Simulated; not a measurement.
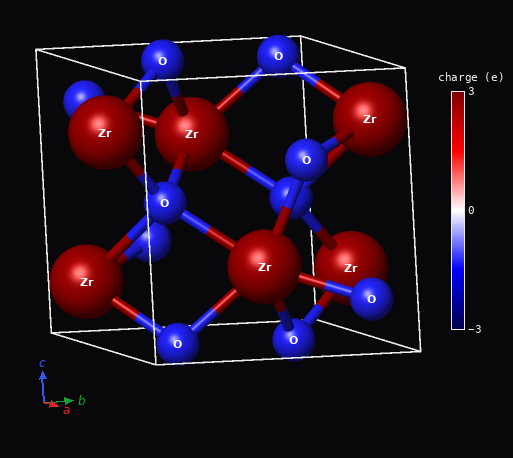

The image is a ball-and-stick drawing of a crystal, viewed slightly off an axis. The wireframe shows the simulation cell. The atoms of this ZrO₂ cell are coloured by their Bader charge.

Computational set-up: DFT, PAW plane waves, PBE, a 420 eV plane-wave basis, k-grid 5×5×5, Fermi-Dirac smearing of 0.15 eV, no spin polarisation. The pressure of the cell is 17 GPa.

Question: Summarise the charge transfer.

Answer: Most positive: Zr; most negative: O. Charges: about Zr +2.6 e; O -1.3 e.

Shown is a measured structure from the Crystallography Open Database, scaled to 98.0 % of the listed volume, as it stood before any relaxation. It was run through an electronic-structure code as a DFT input.

At this level of theory the cell isn't at rest (compressed, at 17 GPa), so its distances can differ from those at equilibrium, the more so the softer the solid.

The run behind this (12 atoms in its input) took 1.8 min of wall time on one thread (processor not recorded). The program was a development build.
